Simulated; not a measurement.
# BaThF₆: density-of-states calculation (part 2 of 2)

Continued. System: BaThF₆ (8 atoms in the cell). Method: DFT PBE+U by linear response, scalar-relativistic, plane waves, PAW, no spin polarisation; cutoff 420 eV, 6×6×4 k-mesh, Gaussian smearing of 0.05 eV. The structure derives from a Materials Project entry. It belongs to a series of runs on one base structure; here: U by linear-response.

Geometry of the input (Å; fractional positions):
```
4.2718  0.0000  0.0000
-2.1359  3.6995  0.0000
0.0000  0.0000  7.8527
Ba 0.6667  0.3333  0.0000
F  0.0000  0.0000  0.0000
F  0.0000  0.0000  0.5000
F  0.6667  0.3333  0.3525
F  0.3333  0.6667  0.2198
F  0.3333  0.6667  0.7802
F  0.6667  0.3333  0.6475
Th 0.3333  0.6667  0.5000
```

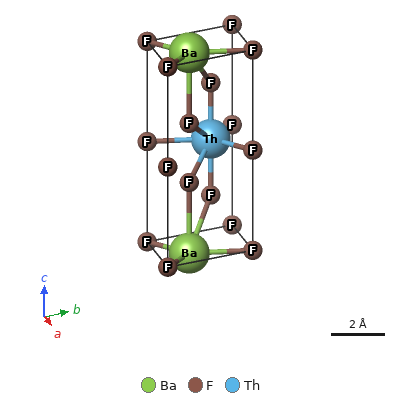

The input geometry (ball-and-stick view of the cell of the calculation, seen slightly off an axis).

## What the program printed, continued
```
--- Per-component energies (eV) ---
  E_band       = -219.561164
  E_kinetic    = 1635.941329
  E_local      = -4256.264057  (includes V_loc(G=0)·N_el)
  E_nonlocal   = 651.597912
  E_hartree    = 1578.237754
  E_xc         = -1039.851374
  E_vxc        = -931.604222  (∫ρ·V_xc dr)
  E_hubbard    = 0.766568  (on-site DFT+U / exact-exchange correction)
  E_vhub       = 0.722157  (the Hubbard potential's part of the band-sum identity)
  E_paw        = -18475.321376  (= ΣΔE_a)
  E_vpaw       = -476.442992  (= ΣTr[D̂ρ^β])
  E_aug_tail   = 0.012264  (compensation charges beyond the density's cutoff)
  E_ewald      = -4142.727725
  E_smearing   = -0.000000  (= −TS)
  E_closure    = 0.000000  (closes the sum)
  Σ components = -24047.608705   (vs F -24047.608705, Δ=0.00e0)
--- Forces (eV/Å), atoms counted from 1 ---
  atom   1  Ba     0.00000000    -0.00000000     0.00000000
  atom   2  F     -0.00000000     0.00000000     0.00000000
  atom   3  F      0.00000000    -0.00000000     0.00000000
  atom   4  F     -0.00000000     0.00000000    -0.00675670
  atom   5  F      0.00000000    -0.00000000    -0.28921037
  atom   6  F      0.00000000    -0.00000000     0.28921037
  atom   7  F     -0.00000000     0.00000000     0.00675670
  atom   8  Th    -0.00000000     0.00000000     0.00000000
  max |Σ_I F_I| component: 1.45e-16 eV/Å
--- Stress (GPa, compression-positive) ---
        0.678726       0.000000       0.000000
        0.000000       0.678726       0.000000
        0.000000       0.000000       1.861794
  P = ⅓ Tr σ = 1.0731 GPa (10.731 kbar)
--- Band table (eV; the first three rows and the last of 21) ---
  k-point 0: bands = ["-31.8836", "-17.5394", "-16.5238", "-15.7543", "-15.0540", "-14.6113", "-14.2005", "-13.5526", "-9.5645", "-9.5645", "-8.6548", "-2.5344", "-2.5032", "-2.5032", "0.9512", "0.9512", "2.2844", "2.4645", "2.9455", "3.0514", "3.0514", "3.4111", "3.4111", "4.1185", "4.2478", "4.2478", "4.3926", "4.3926", "4.8078", "4.8078", "5.0127", "5.3667", "11.6766", "11.6766", "11.7716", "11.7845", "11.8616", "11.8616", "12.3219", "12.3545"]
  k-point 1: bands = ["-31.8836", "-17.5438", "-16.5242", "-15.7227", "-15.0859", "-14.6087", "-14.2008", "-13.5510", "-9.5644", "-9.5644", "-8.6507", "-2.5662", "-2.5034", "-2.5034", "0.9487", "0.9487", "2.3690", "2.4632", "3.0122", "3.0122", "3.1282", "3.5069", "3.5069", "4.0142", "4.2046", "4.2046", "4.3651", "4.3651", "4.8218", "4.8218", "4.9890", "5.1701", "11.6772", "11.6772", "11.7716", "11.7945", "11.8616", "11.8616", "12.2940", "12.5582"]
  k-point 2: bands = ["-31.8836", "-17.5481", "-16.5246", "-15.6880", "-15.1209", "-14.6060", "-14.2013", "-13.5494", "-9.5644", "-9.5644", "-8.6465", "-2.5974", "-2.5037", "-2.5037", "0.9462", "0.9462", "2.4587", "2.4699", "2.9829", "2.9829", "3.3599", "3.6078", "3.6078", "3.8815", "4.1373", "4.1373", "4.3484", "4.3484", "4.8342", "4.8342", "4.9380", "4.9708", "11.6778", "11.6778", "11.7716", "11.8013", "11.8615", "11.8615", "12.2453", "12.8805"]
  k-point 20: bands = ["-31.8497", "-17.2200", "-16.8135", "-15.6395", "-15.0070", "-14.9880", "-14.2713", "-14.0573", "-9.5031", "-9.0899", "-8.7407", "-3.0201", "-2.5558", "-2.0646", "1.0174", "1.6935", "2.3405", "2.5387", "2.9753", "3.1914", "3.3191", "3.3939", "3.8948", "3.8994", "4.0819", "4.2467", "4.3484", "4.3678", "4.7832", "4.9578", "5.0640", "5.5025", "11.4871", "11.6909", "11.7151", "11.8250", "11.9410", "12.0007", "12.3311", "12.5626"]
Occupation matrices written to [file]
--- Löwdin populations: 8 sites ---
  site symbol       q [e]
     0     Ba      8.1935
     1      F      7.7884
     2      F      7.3459
     3      F      7.5102
     4      F      7.4518
     5      F      7.4518
     6      F      7.5102
     7     Th     10.4397
  spilling = 0.004819 (of n_electrons = 64.000000)
--- Occupation matrices: 1 shell (run DFT+U table (ortho-atomic); ε = 3.55e-4) ---
  Th7 f_5F: site group D3h (-6m2)
  Th7 f_5F -      Tr n = 0.2772  λ = 0.017 0.020 0.020 0.042 0.043 0.043 0.093  [x(x2-3y2) 1.00 A2'(1.00) | 2× z(x2-y2) 0.50 E''(1.00) | 3× xz2 0.33 E'(0.67) | z3 1.00 A2''(1.00)]
  Tr n, λ and their labels are of the run-group-symmetrised matrices; stabiliser: 24 of 24 elements of G0×{1,Θ} (closed), max defect 3.7e-16 at τ = 7.5e-5
```

## File populations.tsv
```
# site	symbol	l	j	q
# orbitals = lowdin
# n_electrons = 64.000000
# spilling = 0.004819
0	Ba	0_5S	-	1.963774
0	Ba	0_6S	-	0.262820
0	Ba	1_5P	-	5.966897
1	F	0_2S	-	1.947711
1	F	1_2P	-	5.840640
2	F	0_2S	-	1.831724
2	F	1_2P	-	5.514201
3	F	0_2S	-	1.890612
3	F	1_2P	-	5.619600
4	F	0_2S	-	1.875406
4	F	1_2P	-	5.576437
5	F	0_2S	-	1.875406
5	F	1_2P	-	5.576437
6	F	0_2S	-	1.890612
6	F	1_2P	-	5.619600
7	Th	0_6S	-	1.960846
7	Th	0_7S	-	0.336478
7	Th	1_6P	-	5.964884
7	Th	2_6D	-	1.623125
7	Th	3_5F	-	0.554361
```

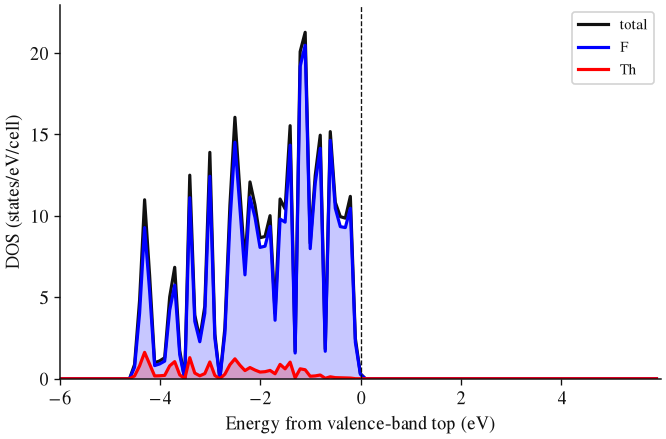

Density of states (projected on Löwdin-orthogonalised atomic shells), with energies from the valence-band top. There is a gap of 5.98 eV on the k-point mesh.

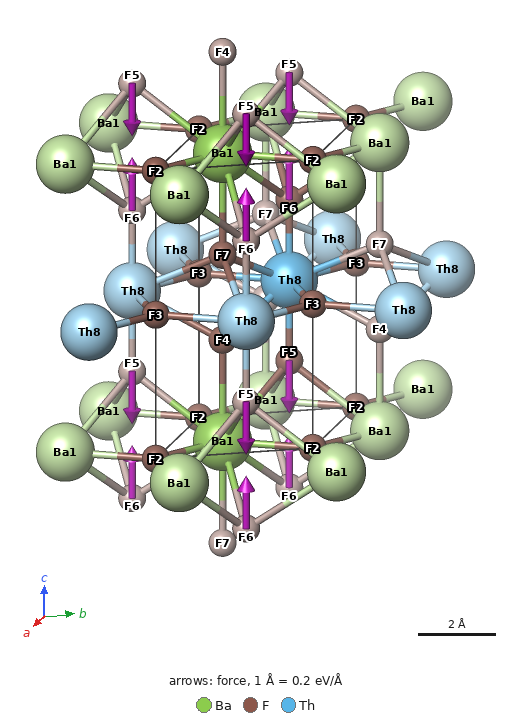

Forces on the atoms as pink arrows (ball-and-stick view of the cell of the calculation, seen slightly off an axis; neighbours outside the cell are drawn fainter; atoms are numbered from 1 in the order of the input); the smallest are left out. The largest act on F5, F6 (0.29 eV/Å). The geometry is not a stationary point of this energy.

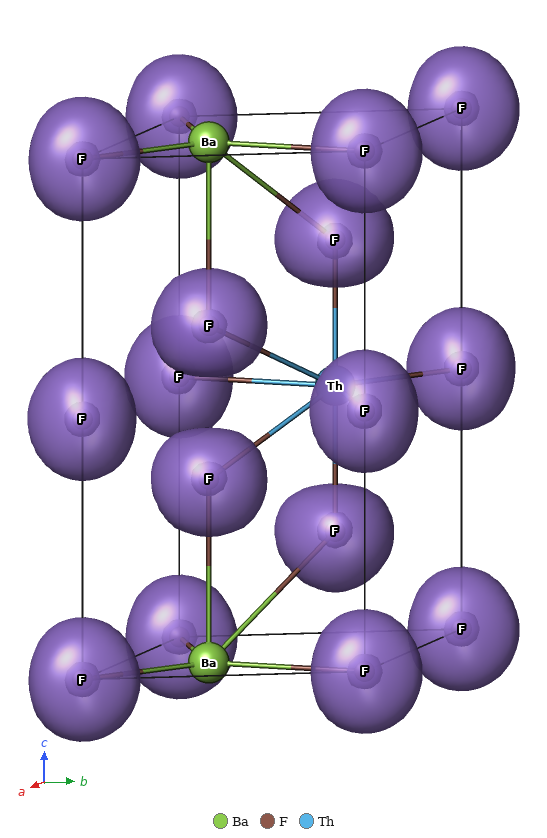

Isosurface of the electron localisation function at 0.65 (purple), seen slightly off an axis. Core shells and regions of very low density are left out. Sticks mark near contacts. The outline is the cell set on symmetry axes. Values along some short contacts: Th–F (2.20 Å): the ELF is about 0.40 at the midpoint and 0.25 at its lowest between the atoms. Ba–F (2.47 Å): the ELF is about 0.20 at the midpoint and 0.10 at its lowest between the atoms (ionic bonding with no shared pair). The plotted fields are those of the smooth pseudo-waves, so they aren't physical inside the PAW spheres.

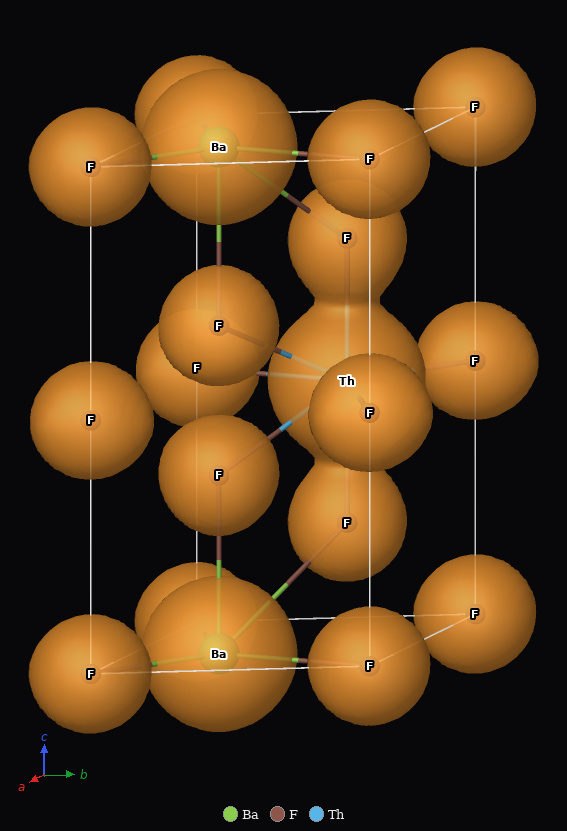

Isosurface of the valence pseudo-density at 0.4 e/Å³ (orange), seen slightly off an axis. Sticks mark near contacts. The outline is the cell set on symmetry axes. At this value the density breaks into separate islands; it holds about 80 % of the electrons treated as valence (semicore included). It is pinched off along the Ba–F (2.47 Å), Th–F (2.47 Å) and Ba–F (2.77 Å) contacts. On the grid the lowest density along these lines, outside the cores, is 0.67 e/Å³ (Th–F, 2.20 Å), 0.31 e/Å³ (Ba–F, 2.47 Å), 0.35 e/Å³ (Th–F, 2.47 Å) and 0.16 e/Å³ (Ba–F, 2.77 Å).

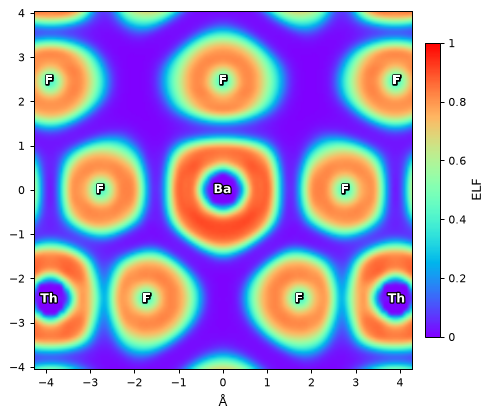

Electron localisation function on the (110) plane of the conventional cell. The plane passes through Ba, F and Th nuclei. Th–F (2.20 Å): the ELF is about 0.40 at the midpoint and 0.25 at its lowest between the atoms. Ba–F (2.47 Å): the ELF is about 0.20 at the midpoint and 0.10 at its lowest between the atoms (a closed-shell, largely ionic contact). Ba–F (2.77 Å): the ELF is about 0.15 at the midpoint (ionic bonding with no shared pair). The strong features right at Ba and Th lie inside the PAW spheres (semicore, d or f shells) and say nothing about bonding.

Run time: the run behind this (8 atoms in its input) needed 18 s (wall time) on 8 threads of Arm Neoverse V1, with a peak memory of 0.96 GiB. The command was `dft run input.yaml --threads 8 --pin off --max-ram 12288MiB --backend cpu --events-out ev --progress --plain --runs-dir out`. The host was shared with other jobs. The program was a development build.
